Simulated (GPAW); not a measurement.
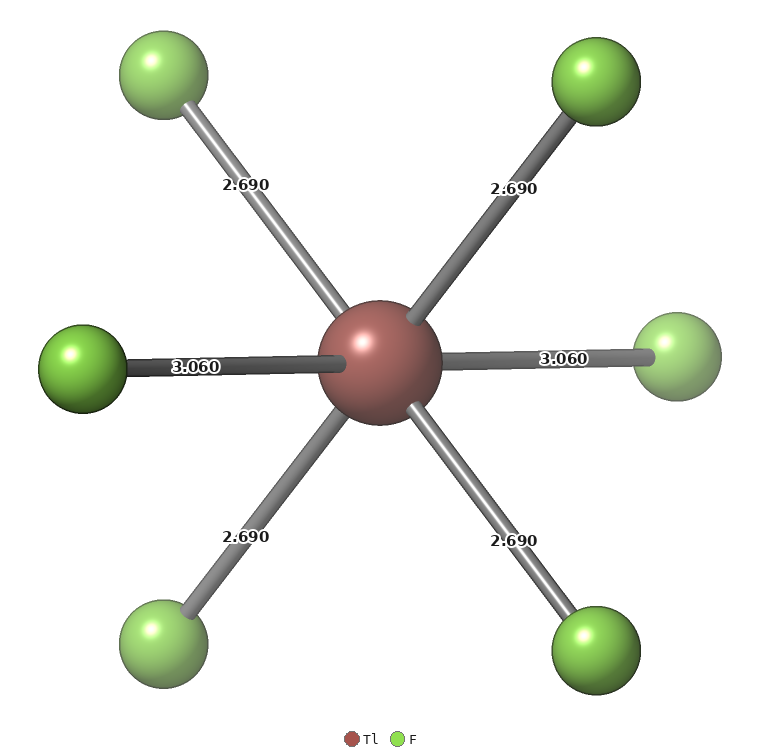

The surroundings of site Tl1 (at 0.000, 0.000, 0.000) in TlF (I4/mmm), with bond lengths in Å.

Source of the atomic positions: an entry of the Crystallography Open Database, as set up for an electronic-structure calculation.

```
Tl F
1.0
     3.80400    0.00000    0.00000
     0.00000    3.80400    0.00000
     0.00000    0.00000    6.12000
Tl F
2 2
Direct
  0.00000 0.00000 0.00000
  0.50000 0.50000 0.50000
  0.50000 0.50000 0.00000
  0.00000 0.00000 0.50000
```

Bond valence s = exp((R0 − d)/b), R0 fitted to published crystal structures with b = 0.37 Å; R0 in Å: Tl+–F 2.139; Tl3+–F 1.867.

Q: Which oxidation state of Tl do these bonds support?

A: With the Tl+ parameters the computed sum is 4 × 0.226 + 2 × 0.083 = 1.07. With the Tl3+ parameters the computed sum is 4 × 0.108 + 2 × 0.040 = 0.51. The sum matches its own assumption best for Tl+, which also balances the formula's charge.

Q: And over the whole structure?

A:
| site | x, y, z | formal valence | bond-valence sum | difference |
| --- | --- | --- | --- | --- |
| Tl1 | 0.000, 0.000, 0.000 | +1 | 1.07 | 0.07 |
| F1 | 0.500, 0.500, 0.000 | −1 | 1.07 | 0.07 |

These sums include all anions within 5 Å. The global instability index (root mean square of the differences over all atoms) is 0.07 v.u.: little strain. The cell was not relaxed for this table, and a volume that is off by a few per cent shifts all sums together.

Timing: the PBE single point behind this (2 atoms in its input) took 95 s of wall time on one thread of Arm Neoverse V1. The host was shared, so the time is rough.
